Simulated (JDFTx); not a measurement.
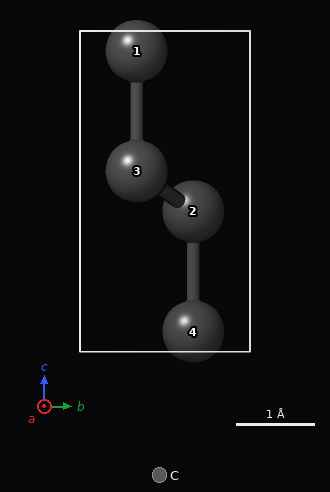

*The structure (ball-and-stick view of the cell of the calculation, along the a axis; atoms are numbered from 1 in the order of the input). An atom can appear more than once, as a periodic image.*

Near neighbours in the periodic cell (some may lie outside the picture): C has 4 C at 1.54 Å.

## Run report: C, band-structure run

The run: band-structure run of C (P6₃/mmc, 4 atoms in the cell). Method and program: Kohn-Sham DFT of a periodic cell, LDA, PseudoDojo-SR-LDA-0.4.1-standard, no spin polarisation (JDFTx 1.7.0 (patched build)).

The structure derives from an entry of the Crystallography Open Database.

## Log
```
*************** JDFTx 1.7.0 (patched build) ***************

Input parsed successfully to the following command list (including defaults):
[... the input with its defaults ...]

---------- Initializing the Grid ----------
R =
[      4.76608     -2.38304            0  ]
[            0      4.12754            0  ]
[            0            0      7.78303  ]
unit cell volume = 153.109
G =
[    1.31831   0.761129         -0  ]
[          0    1.52226          0  ]
[          0         -0   0.807293  ]
Minimum fftbox size, Smin = [  40  40  64  ]
Chosen fftbox size, S = [  40  40  64  ]

---------- Initializing tighter grid for wavefunction operations ----------
R =
[      4.76608     -2.38304            0  ]
[            0      4.12754            0  ]
[            0            0      7.78303  ]
unit cell volume = 153.109
G =
[    1.31831   0.761129         -0  ]
[          0    1.52226          0  ]
[          0         -0   0.807293  ]
Minimum fftbox size, Smin = [  28  28  48  ]
Chosen fftbox size, S = [  28  28  48  ]

---------- Exchange Correlation functional ----------
Initalized Slater LDA exchange.
Initalized Perdew-Wang LDA correlation.

---------- Setting up pseudopotentials ----------
Width of ionic core gaussian charges (only for fluid interactions / plotting) set to 0

Reading pseudopotential file 'pseudo/C.upf':
  'C' pseudopotential, 'SLA  PW   NOGX NOGC' functional
  Generated using ONCVPSP code by D. R. Hamann
  4 valence electrons, 2 orbitals, 4 projectors, 1001 radial grid points, with lMax = 1
    2S    l: 0   occupation:  2.0   eigenvalue: -0.501235
    2P    l: 1   occupation:  2.0   eigenvalue: -0.199029
  Core radius for overlap checks: 1.21 bohrs.

Initialized 1 species with 4 total atoms.

Folded 50 k-points by 1x1x1 to 50 k-points.

---------- Setting up k-points, bands, fillings ----------
No reducable k-points.
Computing the number of bands and number of electrons
Calculating initial fillings.
nElectrons:  16.000000   nBands: 14   nStates: 50

----- Setting up reduced wavefunction bases (one per k-point) -----
average nbasis = 1919.760 , ideal nbasis = 1919.867

---------- Setting up ewald sum ----------
Optimum gaussian width for ewald sums = 1.693950 bohr.
Real space sum over 1089 unit cells with max indices [  5  5  4  ]
Reciprocal space sum over 2873 terms with max indices [  6  6  8  ]

---------- Allocating electronic variables ----------
Reading n from file 'run.n' ... done
Initializing wave functions:  linear combination of atomic orbitals

----------- Band structure minimization -------------
Minimization will be done independently for each quantum number.

---- Minimization of quantum number:     0  [ +0.0000000 +0.0000000 +0.0000000 ]  0.040000000 ----
BandDavidson: Iter:   0  Eband: +0.266956639717787
BandDavidson: Iter:   1  Eband: +0.253758343962562  dEband: -1.319830e-02
BandDavidson: Iter:   2  Eband: +0.252635726225189  dEband: -1.122618e-03
BandDavidson: Iter:   3  Eband: +0.252529840156360  dEband: -1.058861e-04
[... 771 lines of inner loops ...]
BandDavidson: Iter:  12  Eband: +0.245193514489848  dEband: -1.802784e-06
BandDavidson: Iter:  13  Eband: +0.245192654945115  dEband: -8.595447e-07
BandDavidson: Converged (dEband<1.000000e-06)
	FillingsUpdate:  mu: +0.561905390  nElectrons: 16.000000

Dumping 'bands.eigStats' ...
	eMin: -0.302865 at state 0 ( [ +0.000000 +0.000000 +0.000000 ] spin 0 )
	HOMO: +0.493145 at state 0 ( [ +0.000000 +0.000000 +0.000000 ] spin 0 )
	mu  : +0.561905
	LUMO: +0.611344 at state 9 ( [ +0.333333 +0.333333 +0.000000 ] spin 0 )
	eMax: +1.035752 at state 4 ( [ +0.333333 +0.000000 +0.000000 ] spin 0 )
	HOMO-LUMO gap: +0.118199
	Optical gap  : +0.173747 at state 17 ( [ +0.000000 +0.000000 +0.000000 ] spin 0 )
Done!
```

The run was set up as follows.

## Input file
```
lattice \
    4.7660782589    -2.3830391295     0.0000000000 \
    0.0000000000     4.1275448487     0.0000000000 \
    0.0000000000     0.0000000000     7.7830260169
coords-type Cartesian
ion C      2.3830391297     1.3758482828     7.2965868908 1
ion C     -0.0000000002     2.7516965659     3.4050738824 1
ion C      2.3830391297     1.3758482828     4.3779521345 1
ion C     -0.0000000002     2.7516965659     0.4864391261 1

ion-species pseudo/C.upf
elec-cutoff 41 328
elec-ex-corr lda-PW
elec-smearing Fermi 0.0018374661
elec-n-bands 14
electronic-minimize nIterations 30 energyDiffThreshold 1e-06
davidson-band-ratio 1.3
forces-output-coords Cartesian
include path.kpoints
symmetries none
fix-electron-density run.$VAR

dump-name bands.$VAR
dump End Ecomponents EigStats BandEigs Kpoints Forces
```

## File path.kpoints
```
kpoint +0.0000000000 +0.0000000000 +0.0000000000 0.020000000000
kpoint +0.0833333333 +0.0000000000 +0.0000000000 0.020000000000
kpoint +0.1666666667 +0.0000000000 +0.0000000000 0.020000000000
kpoint +0.2500000000 +0.0000000000 +0.0000000000 0.020000000000
kpoint +0.3333333333 +0.0000000000 +0.0000000000 0.020000000000
kpoint +0.4166666667 +0.0000000000 +0.0000000000 0.020000000000
kpoint +0.5000000000 +0.0000000000 +0.0000000000 0.020000000000
kpoint +0.4444444444 +0.1111111111 +0.0000000000 0.020000000000
kpoint +0.3888888889 +0.2222222222 +0.0000000000 0.020000000000
kpoint +0.3333333333 +0.3333333333 +0.0000000000 0.020000000000
kpoint +0.2916666667 +0.2916666667 +0.0000000000 0.020000000000
kpoint +0.2500000000 +0.2500000000 +0.0000000000 0.020000000000
kpoint +0.2083333333 +0.2083333333 +0.0000000000 0.020000000000
kpoint +0.1666666667 +0.1666666667 +0.0000000000 0.020000000000
kpoint +0.1250000000 +0.1250000000 +0.0000000000 0.020000000000
kpoint +0.0833333333 +0.0833333333 +0.0000000000 0.020000000000
kpoint +0.0416666667 +0.0416666667 +0.0000000000 0.020000000000
kpoint +0.0000000000 +0.0000000000 +0.0000000000 0.020000000000
kpoint +0.0000000000 +0.0000000000 +0.1666666667 0.020000000000
kpoint +0.0000000000 +0.0000000000 +0.3333333333 0.020000000000
kpoint +0.0000000000 +0.0000000000 +0.5000000000 0.020000000000
kpoint +0.0714285714 +0.0000000000 +0.5000000000 0.020000000000
kpoint +0.1428571429 +0.0000000000 +0.5000000000 0.020000000000
kpoint +0.2142857143 +0.0000000000 +0.5000000000 0.020000000000
kpoint +0.2857142857 +0.0000000000 +0.5000000000 0.020000000000
kpoint +0.3571428571 +0.0000000000 +0.5000000000 0.020000000000
kpoint +0.4285714286 +0.0000000000 +0.5000000000 0.020000000000
kpoint +0.5000000000 +0.0000000000 +0.5000000000 0.020000000000
kpoint +0.4583333333 +0.0833333333 +0.5000000000 0.020000000000
kpoint +0.4166666667 +0.1666666667 +0.5000000000 0.020000000000
kpoint +0.3750000000 +0.2500000000 +0.5000000000 0.020000000000
kpoint +0.3333333333 +0.3333333333 +0.5000000000 0.020000000000
kpoint +0.2962962963 +0.2962962963 +0.5000000000 0.020000000000
kpoint +0.2592592593 +0.2592592593 +0.5000000000 0.020000000000
kpoint +0.2222222222 +0.2222222222 +0.5000000000 0.020000000000
kpoint +0.1851851852 +0.1851851852 +0.5000000000 0.020000000000
kpoint +0.1481481481 +0.1481481481 +0.5000000000 0.020000000000
kpoint +0.1111111111 +0.1111111111 +0.5000000000 0.020000000000
kpoint +0.0740740741 +0.0740740741 +0.5000000000 0.020000000000
kpoint +0.0370370370 +0.0370370370 +0.5000000000 0.020000000000
kpoint +0.0000000000 +0.0000000000 +0.5000000000 0.020000000000
kpoint +0.5000000000 +0.0000000000 +0.5000000000 0.020000000000
kpoint +0.5000000000 +0.0000000000 +0.3750000000 0.020000000000
kpoint +0.5000000000 +0.0000000000 +0.2500000000 0.020000000000
kpoint +0.5000000000 +0.0000000000 +0.1250000000 0.020000000000
kpoint +0.5000000000 +0.0000000000 +0.0000000000 0.020000000000
kpoint +0.3333333333 +0.3333333333 +0.0000000000 0.020000000000
kpoint +0.3333333333 +0.3333333333 +0.1666666667 0.020000000000
kpoint +0.3333333333 +0.3333333333 +0.3333333333 0.020000000000
kpoint +0.3333333333 +0.3333333333 +0.5000000000 0.020000000000
```

Run as:
```bash
jdftx -c 1 -i bands.in -o bands.out
```

## Results in brief

- outcome: converged
- space group (tolerance 0.01 Å): P6₃/mmc (194)
- electrons treated: 16
- gap on the band path: 3.22 eV
- hardware: 1 thread of Arm Neoverse V1, 24 GiB of memory available, shared host
- wall time: 16 s
- peak memory: 0.08 GiB
